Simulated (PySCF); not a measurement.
## Energy of CdSe along an even scaling of the cell

System: CdSe (F-43m, 2 atoms in the cell).
Method: Kohn-Sham DFT of a periodic cell in Gaussian orbitals, LDA, DZVP-MOLOPT-SR/GTH-PBE, no spin polarisation (PySCF 2.14.0).

The 7 runs differ only in the geometry, by an even scaling of the cell at fixed fractional positions. The structure derives from a Materials Project entry.

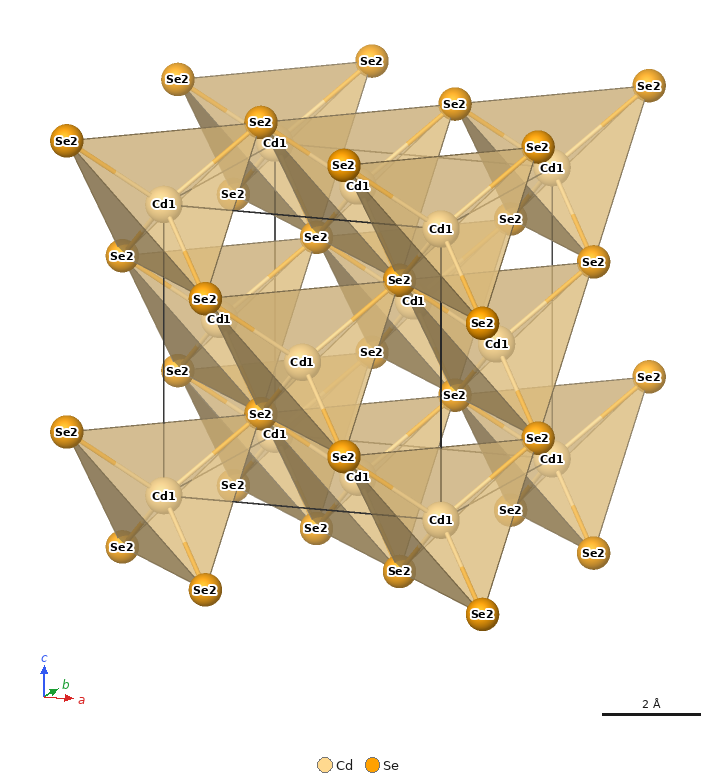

Figure 1. The structure of run 4 (polyhedral view of the cell 4 times as large as that of the calculation, set on its symmetry axes, seen slightly off an axis; polyhedra are completed across the faces of the cell; atoms are numbered from 1 in the order of the input). An atom can appear more than once, as a periodic image.

**Input of run 4**
```python
import json
import numpy as np
from pyscf.pbc import gto, scf, dft, df
from pyscf.pbc.tools import pyscf_ase
from ase.spacegroup import crystal

atoms = crystal(['Cd', 'Se'], [[0.0, 0.0, 0.0], [0.25, 0.25, 0.75]],
                spacegroup=216, setting=1, cellpar=[6.1405424, 6.1405424, 6.1405424, 90.0, 90.0, 90.0], primitive_cell=True)  # F-43m: Cd 4a, Se 4d
cell = pyscf_ase.cell_from_ase(atoms)
cell.basis = {'Cd': 'DZVP-MOLOPT-SR-GTH-q12', 'Se': 'DZVP-MOLOPT-SR-GTH-q6'}
cell.pseudo = {'Cd': 'GTH-PBE-q12', 'Se': 'GTH-PBE-q6'}
cell.ke_cutoff = 78  # hartree
cell.exp_to_discard = 0.02
cell.precision = 1e-08
cell.space_group_symmetry = True
cell.symmorphic = False
cell.max_memory = 5880  # MB
cell.verbose = 4
cell.build()

res = {}
kpts = cell.make_kpts([3, 3, 3], space_group_symmetry=True, time_reversal_symmetry=True)
cell.space_group_symmetry = False  # the mesh holds the operations; no search on the supercells of the integral code
mf = dft.KRKS(cell, kpts, xc='LDA_X,LDA_C_PW')
mf = mf.multigrid_numint()
mf = mf.smearing(sigma=0.00183747, method='fermi')  # hartree
mf.conv_tol = 1e-07
mf.max_cycle = 60

atoms.calc = pyscf_ase.PySCF(method=mf)
print('ASE energy = %.8f eV' % atoms.get_potential_energy())
mf = atoms.calc.method_scan
res.update(converged=bool(mf.converged), e_tot=mf.e_tot, nelec=cell.nelectron, nao=cell.nao, mesh=list(map(int, cell.mesh)), a=cell.lattice_vectors().tolist(), coords=cell.atom_coords().tolist(),
           mo_energy=[np.real(x).tolist() for x in mf.mo_energy], mo_occ=[np.real(x).tolist() for x in mf.mo_occ])
res.update(e_free=mf.e_free, e_zero=mf.e_zero)
res.update(kpts=kpts.kpts_scaled_ibz.tolist(), weights=kpts.weights_ibz.tolist())
res['parts'] = {k: float(np.real(v)) for k, v in mf.scf_summary.items() if np.isscalar(v)}
json.dump(res, open('results.json', 'w'))
if not mf.converged:
    raise SystemExit('SCF not converged')

print('levels (eV)')
for i, kp in enumerate(res['kpts'][:40]):
    print('k %7.4f %7.4f %7.4f  ' % tuple(kp), ' '.join('%.3f' % (x * 27.211386) for x in res['mo_energy'][i][:14]))

mf = mf.to_khf()  # unfold to the whole mesh
kpts = mf.kpts
# Mulliken populations
dm, s = np.asarray(mf.make_rdm1()), np.asarray(mf.get_ovlp())
sites = cell.aoslice_by_atom()[:, 2:]
tot = np.einsum('kij,kji->i', dm, s).real / len(kpts)
res['mulliken'] = [cell.atom_charge(i) - tot[a0:a1].sum() for i, (a0, a1) in enumerate(sites)]
print('Mulliken charges', np.round(res['mulliken'], 5))
res['done'] = True
json.dump(res, open('results.json', 'w'))
```

Command:
```bash
OMP_NUM_THREADS=4 python -u run.py > log
```

Lattice vectors (Å) and fractional positions of run 4:
```
   0.000000    3.070271    3.070271
   3.070271    0.000000    3.070271
   3.070271    3.070271    0.000000
Cd  0.000000  0.000000  0.000000
Se  0.750000  0.750000  0.750000
```

Run 3 has the same physical settings and fractional positions; its lattice vectors (Å) are:
```
   0.000000    3.049665    3.049665
   3.049665    0.000000    3.049665
   3.049665    3.049665    0.000000
```

**Results, with one run withheld**

| run | volume per atom (Å³) | free energy per atom, from the lowest run given (meV) | gap on the mesh (eV) |
| --- | --- | --- | --- |
| 1 | 27.206 | 14.37 | 0.33 |
| 2 | 27.784 | 5.22 | 0.29 |
| 3 | 28.363 | ? | ? |
| 4 | 28.942 | 0.00 | 0.20 |
| 5 | 29.521 | 2.94 | 0.16 |
| 6 | 30.100 | 9.02 | 0.13 |
| 7 | 30.679 | 17.89 | 0.09 |

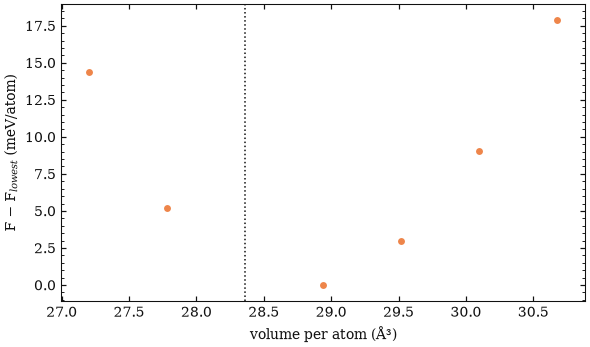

Figure 2. Free energy per atom of the runs given; the dotted line marks run 3.

What should run 3 give?

A cubic polynomial in V^(−2/3) (the Birch–Murnaghan form), fitted to the 6 runs given, misses them by at most 0.01 meV per atom. With x = V^(−2/3) − 0.10595 Å⁻², it reads F = 0.12793 − 1116.7 x + 8.9451e+05 x² + 4.6515e+06 x³ (meV per atom). At run 3 it gives 0.60 meV per atom, and the run itself gives 0.61. The fit has its minimum at 28.744 Å³ per atom, where V d²F/dV² gives 50.8 GPa: the bulk modulus at this level, since symmetry fixes the shape and the positions. The gap on the mesh goes, without turning, from 0.33 eV in run 1 to 0.09 eV in run 7; run 3 has 0.24 eV. These are gaps of this functional on this mesh, which can miss the band edges; they aren't the measured gap.

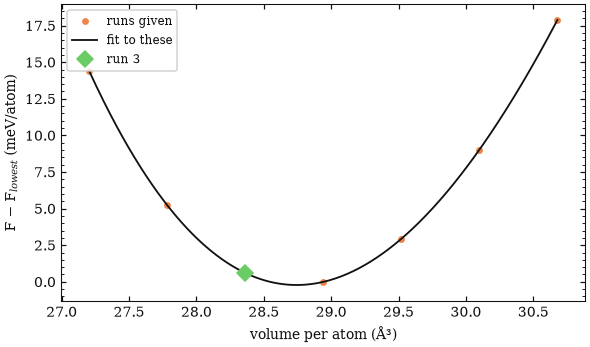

Figure 3. The fit and the withheld run.

**Output, shortened to warnings, some set-up lines, iterations and results (run 3)**
```
k-points in IBZ                         weights
k-points in IBZ                         weights
k-points in IBZ                         weights
[...]
cycle= 1 E= -55.3899391738323  delta_E= 0.0518  |g|= 0.491  |ddm|= 8.81
cycle= 2 E= -55.3877039678793  delta_E= 0.00224  |g|= 0.535  |ddm|= 4.57
cycle= 3 E= -55.398326983437  delta_E= -0.0106  |g|= 0.0655  |ddm|= 3.22
cycle= 4 E= -55.3984875283833  delta_E= -0.000161  |g|= 0.00137  |ddm|= 0.336
cycle= 5 E= -55.3984887643022  delta_E= -1.24e-06  |g|= 0.000192  |ddm|= 0.00819
cycle= 6 E= -55.398488654888  delta_E= 1.09e-07  |g|= 1.09e-06  |ddm|= 0.00079
cycle= 7 E= -55.3984886553945  delta_E= -5.07e-10  |g|= 2.4e-08  |ddm|= 7.66e-06
    sigma = 0.00183747  Optimized mu = 0.199181807323  entropy = 0.0709041207997
nelec by numeric integration = 17.99999999999983
    Total E(T) = -55.398488655423  Free energy = -55.3986189396178  E0 = -55.3985537975204
Extra cycle  E= -55.398488655423  delta_E= -2.85e-11  |g|= 2.48e-08  |ddm|= 2.38e-07
converged SCF energy = -55.398488655423
ASE energy = -1507.46965973 eV
levels (eV)
k  0.0000  0.0000  0.0000   -7.327 -2.657 -2.657 -2.657 -2.271 -2.271 5.268 5.268 5.268 5.512 10.947 10.947 10.947 16.582
k -0.0000 -0.0000  0.6667   -7.038 -2.579 -2.579 -2.272 -2.260 -2.260 1.572 4.646 4.646 7.397 11.549 11.549 11.742 15.863
k  0.0000  0.6667 -0.0000   -7.038 -2.579 -2.579 -2.272 -2.260 -2.260 1.572 4.646 4.646 7.397 11.549 11.549 11.742 15.863
k  0.0000  0.6667  0.3333   -6.847 -2.510 -2.461 -2.312 -2.255 -1.842 1.100 2.549 3.898 8.903 10.863 12.831 13.217 14.127
k  0.0000  0.6667  0.6667   -6.944 -2.465 -2.465 -2.458 -2.223 -2.182 1.794 3.716 3.716 8.408 8.991 13.166 13.885 13.885
k  0.6667  0.0000  0.0000   -7.038 -2.579 -2.579 -2.272 -2.260 -2.260 1.572 4.646 4.646 7.397 11.549 11.549 11.742 15.863
k  0.6667  0.0000  0.3333   -6.847 -2.510 -2.461 -2.312 -2.255 -1.842 1.100 2.549 3.898 8.903 10.863 12.831 13.217 14.127
k  0.6667  0.0000  0.6667   -6.944 -2.465 -2.465 -2.458 -2.223 -2.182 1.794 3.716 3.716 8.408 8.991 13.166 13.885 13.885
k  0.6667  0.3333  0.0000   -6.847 -2.510 -2.461 -2.312 -2.255 -1.842 1.100 2.549 3.898 8.903 10.863 12.831 13.217 14.127
k  0.6667  0.3333  0.3333   -6.847 -2.510 -2.461 -2.312 -2.255 -1.842 1.100 2.549 3.898 8.903 10.863 12.831 13.217 14.127
k  0.6667  0.3333  0.6667   -6.847 -2.510 -2.461 -2.312 -2.255 -1.842 1.100 2.549 3.898 8.903 10.863 12.831 13.217 14.127
k  0.6667  0.6667  0.0000   -6.944 -2.465 -2.465 -2.458 -2.223 -2.182 1.794 3.716 3.716 8.408 8.991 13.166 13.885 13.885
k  0.6667  0.6667  0.3333   -6.847 -2.510 -2.461 -2.312 -2.255 -1.842 1.100 2.549 3.898 8.903 10.863 12.831 13.217 14.127
k  0.6667  0.6667  0.6667   -7.038 -2.579 -2.579 -2.272 -2.260 -2.260 1.572 4.646 4.646 7.397 11.549 11.549 11.742 15.863
Mulliken charges [ 0.35656 -0.35656]
```

Notes: The mesh needn't hold the band edges, so the true gap of this method can differ. The k-point mesh may be coarse for a cell of this size, so the results may not be converged.

Time and hardware: 7 timed runs behind this (inputs of 2 atoms) took 4.2 to 5.1 min of wall time each (median 4.7 min), on 4 threads of Intel Xeon at 2.5 GHz (Skylake/Cascade Lake). The hosts were shared with other jobs, which can slow a run.
